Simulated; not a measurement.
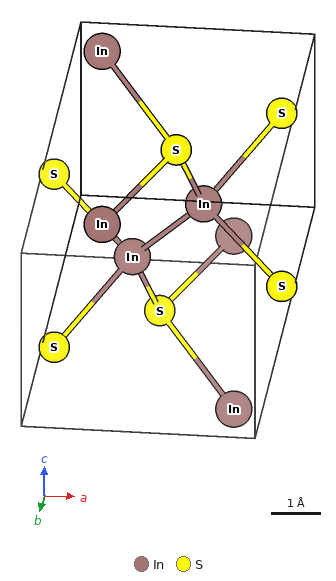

Normal modes of crystalline InS, space group Pnnm (No. 58), at the zone centre. A ball-and-stick model of the cell of the calculation, seen from a free direction.

These are results of DFT PBE, scalar-relativistic, plane waves, PAW, not measurements.

Input
```yaml
crystal:
  lattice:
    - [4.8599439613, 0.0, 0.0]
    - [0.0, 10.6969931323, 0.0]
    - [0.0, 0.0, 4.0002161069]
  atoms:
    - { symbol: In, position: [0.1214403411, 0.1204410923, 0.0] }
    - { symbol: In, position: [0.8785596589, 0.8795589077, 0.0] }
    - { symbol: In, position: [0.6214403411, 0.3795589077, 0.5] }
    - { symbol: In, position: [0.3785596589, 0.6204410923, 0.5] }
    - { symbol: S, position: [0.9470180378, 0.3447777772, 0.0] }
    - { symbol: S, position: [0.0529819622, 0.6552222228, 0.0] }
    - { symbol: S, position: [0.4470180378, 0.1552222228, 0.5] }
    - { symbol: S, position: [0.5529819622, 0.8447777772, 0.5] }
basis:
  ecutwfc: 420
kpoints:
  mp_grid: { grid: [6, 4, 8] }
hamiltonian:
  xc: pbe
scf:
  occupations: { method: gaussian, width: 0.05 }
output:
  eigenvalues: true
phonons:
  method: fd
  supercell: [1, 1, 1]
  amplitude: 0.02
  eigenvectors: true
  dielectric: false
```

Run as
```bash
dft run input.yaml --threads 2 --pin off --max-ram 5120MiB --backend cpu --events-out ev --progress --plain --runs-dir out
```

Frequencies are those without the non-analytic (LO–TO) term.

### Which optical modes does it have, at what frequencies, and is it stable there?

The calculation's cell holds 8 atoms, so there are 21 optical modes, in 21 levels. The optical modes span 2B₂g + 4A_g + 2A_u + 2B₃g + 3B₂u + 3B₃u + 4B₁g + B₁u. No level is unstable.

```csv
level,symmetry,frequency (cm⁻¹),activity
1,B₂g,39,Raman-active
2,A_g,53,Raman-active
3,A_u,63,silent
4,B₃g,68,Raman-active
5,B₂u,80,infrared-active
6,B₃u,88,infrared-active
7,B₁g,94,Raman-active
8,A_g,135,Raman-active
9,B₁g,144,Raman-active
10,B₃u,184,infrared-active
11,A_g,209,Raman-active
12,B₂u,211,infrared-active
13,B₂g,218,Raman-active
14,B₁u,220,infrared-active
15,B₁g,232,Raman-active
16,B₃g,257,Raman-active
17,A_u,260,silent
18,B₂u,268,infrared-active
19,B₃u,274,infrared-active
20,A_g,293,Raman-active
21,B₁g,318,Raman-active
```

The modes drawn as arrows, 6 of the levels:

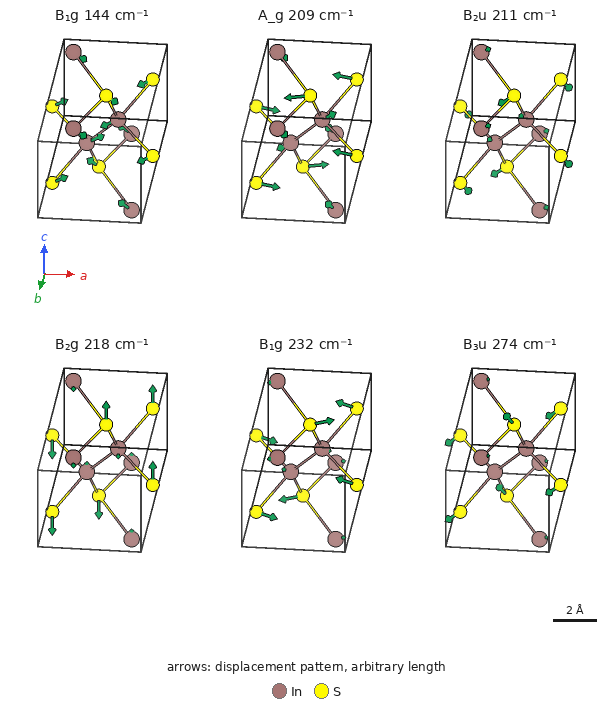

Cost: the PBE phonon run behind this took 4.6 min of wall time on 2 threads of Arm Neoverse V1, with a peak memory of 1 GiB. The host was shared, so the time is rough. The program was a development build.
